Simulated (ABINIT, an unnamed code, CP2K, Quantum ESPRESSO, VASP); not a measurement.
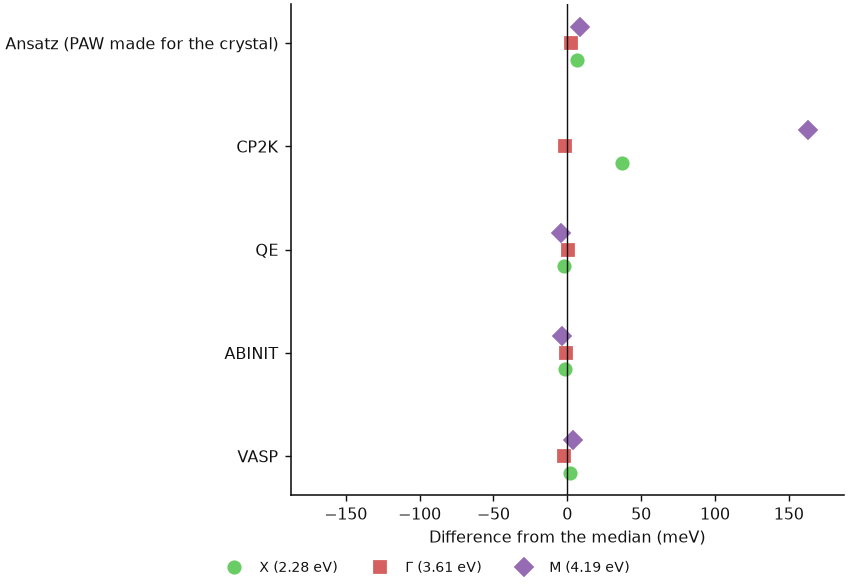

Lowest conduction level at each named k point, counted from the valence-band top at M, for cubic perovskite-type ZrPbO$_{3}$, space group Pm-3m (No. 221), 5 atoms in the cell; cubic a = 4.209 Å. Five programs ran PBE (no spin polarisation, no spin-orbit coupling) on the same cell and 6×6×6 k mesh. The plot shows each result less the median of the plane-wave and all-electron runs, which the legend gives.

Question: What spread should one expect between these programs?

Answer: The plane-wave and all-electron programs (unnamed code (PAW made for the crystal), ABINIT, Quantum ESPRESSO and VASP) agree within 13 meV at these points. CP2K departs by up to +163 meV (at M).

| program | kind | valence electrons | X (eV) | Γ (eV) | M (eV) |
| --- | --- | --- | --- | --- | --- |
| VASP | plane waves | 44 | 2.279 | 3.610 | 4.192 |
| ABINIT | plane waves | 44 | 2.276 | 3.612 | 4.185 |
| Quantum ESPRESSO | plane waves | 44 | 2.276 | 3.614 | 4.185 |
| CP2K | local basis | 34 | 2.314 | 3.611 | 4.351 |
| unnamed code (PAW made for the crystal) | all-electron | – | 2.284 | 3.615 | 4.197 |

Settings. VASP PAW PBE potentials, release 64 (Pb_d, Zr_sv, O), 520 eV cutoff, Fermi-Dirac smearing of 0.05 eV (VASP). JTH PAW PBE v2.0, 626 eV cutoff, Fermi-Dirac smearing of 0.05 eV (ABINIT 10.8.3 (patched build)). SSSP 1.3 efficiency PBE, 748 eV cutoff, Fermi-Dirac smearing of 0.05 eV (Quantum ESPRESSO 7.5). POTENTIAL_UZH Pb GTH-PBE-q4, Zr GTH-PBE-q12, O GTH-PBE-q6; TZVP-MOLOPT-PBE-GTH basis, Fermi-Dirac smearing of 0.05 eV (CP2K 2026.2). PAW data sets made for the crystal, fixed occupations (unnamed code).

Spin-orbit coupling is left out, which matters for Pb. ZrPbO3 is cubic only at high temperature; at room temperature it is distorted. CP2K: the basis of atomic orbitals isn't converged, which shifts gaps and empty levels.

Time and hardware:

- unnamed code: 18 s of wall time on 4 threads of an Intel Xeon Platinum 8488C (Sapphire Rapids), started by `dft run input.yaml --threads 4 --pin off --max-ram 12288MiB --backend cpu --events-out ev --progress --plain --runs-dir out`.
- ABINIT: started by `abinit run.abi > log 2>&1`.
- VASP: started by `mpirun -np 1 vasp_std > vasp.out`.
- CP2K: started by `OMP_NUM_THREADS=1 cp2k.psmp -i zrpbo3_scf.inp -o zrpbo3_scf.out`.

Each time is that of a single run on a host shared with other jobs, which can slow it. A run may also have computed things that aren't shown. The unnamed code was a development build.
